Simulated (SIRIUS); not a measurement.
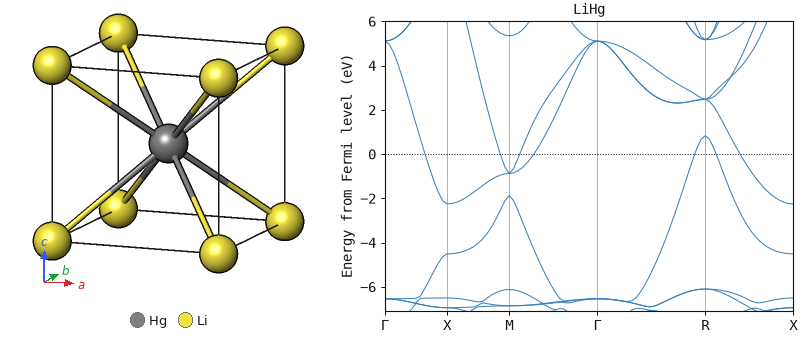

Band structure, beside the structure. Energies are counted from the Fermi level.

Calculation on CsCl-type LiHg, space group Pm-3m, 2 atoms in the cell, cell stretched; cubic a = 3.330 Å.

SIRIUS; LDA, all-electron FP-LAPW (ZORA valence), no spin polarisation, no spin-orbit coupling, 8×8×8 k mesh, Fermi-Dirac smearing of 0.02 eV.

### Is there a gap at the Fermi level?

A metal: 3 bands cross the Fermi level along this path.

### Which levels at Γ lie nearest to the Fermi level?

At Γ the nearest levels lie 6.54 eV below and 5.11 eV above the Fermi level.

### On which lines of the path do bands cross the Fermi level?

Bands cross the Fermi level on every line of the path.

Spin-orbit coupling is left out, which matters for Hg.

Run time: the LDA band structure behind this (2 atoms in its input) took 2.7 min on one thread of AMD EPYC (Zen 3). The host was shared with other jobs, which can slow a run.
